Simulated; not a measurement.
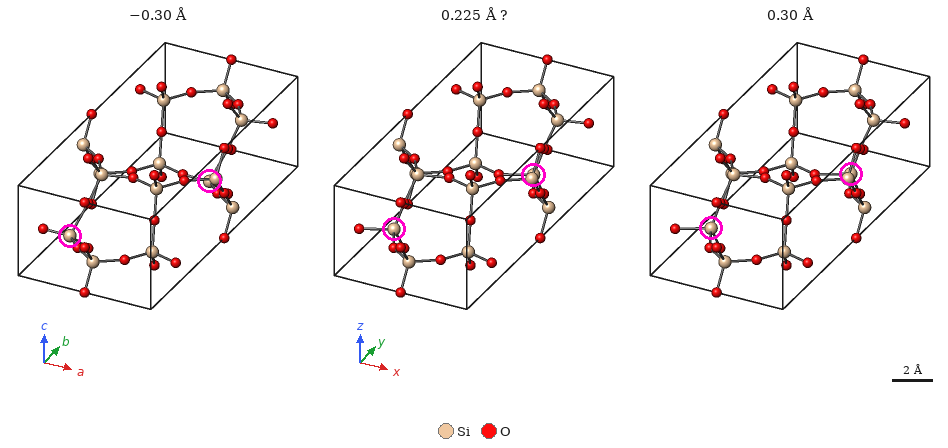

A crystal of SiO₂ (Cmcm): a Si atom (one in each cell of 18 atoms) is moved along Cartesian [1 1 1], all else fixed. The picture is a ball-and-stick view of the conventional cell (2 times the calculation's cell), seen from a free direction. The ringed atoms are those of the scanned coordinate.  Lengths and directions refer to the drawn axes.

Theory: DFT PBEsol, scalar-relativistic, plane waves, PAW. Settings: plane-wave cutoff 420 eV; k-point mesh 4 × 4 × 4; occupations gaussian; smearing width 0.05 eV; no spin polarisation. Energies (free energies at the smearing named) are counted from the relaxed crystal.

| displacement (Å) | E − E(ref) (eV/cell) |
| --- | --- |
| −0.3000 | 1.86 |
| −0.2250 | 1.07 |
| −0.1500 | 0.49 |
| −0.0750 | 0.13 |
| 0.0000 | 0.00 |
| 0.0750 | 0.14 |
| 0.1500 | 0.59 |
| 0.2250 | ? |
| 0.2625 | 2.03 |
| 0.3000 | 2.76 |

Q: Estimate the missing energy from the other rows, and compare with the calculation.

A: A straight line between the two neighbours gives 1.55 eV/cell. A cubic through the four nearest rows (0.0750, 0.1500, 0.2625, 0.3000) gives, with Lagrange weights, (−0.0667)(0.14) + (0.3333)(0.59) + (1.0667)(2.03) + (−0.3333)(2.76) = 1.43 eV/cell. The calculation gives 1.43 eV/cell, so the cubic is right to the digits shown and the straight line 0.12 eV/cell too high, as the curve bends upwards here.

The whole profile:

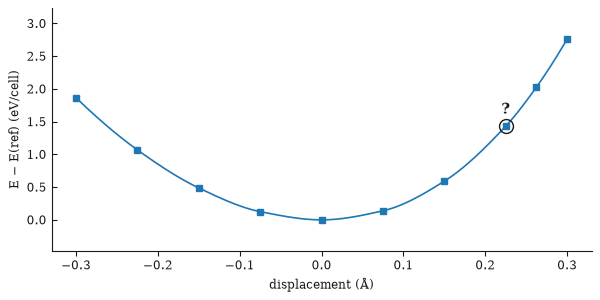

Cost: 10 of the runs behind this (PBEsol single point; inputs of 18 atoms) took 7 to 24 s of wall time each (median 15 s), on 4 threads of Arm Neoverse V2. Launch command: `dft run input.yaml --threads 4 --pin off --max-ram 9216MiB --backend cpu --events-out ev --progress --plain --runs-dir out`. The hosts were shared, and the program was a development build.
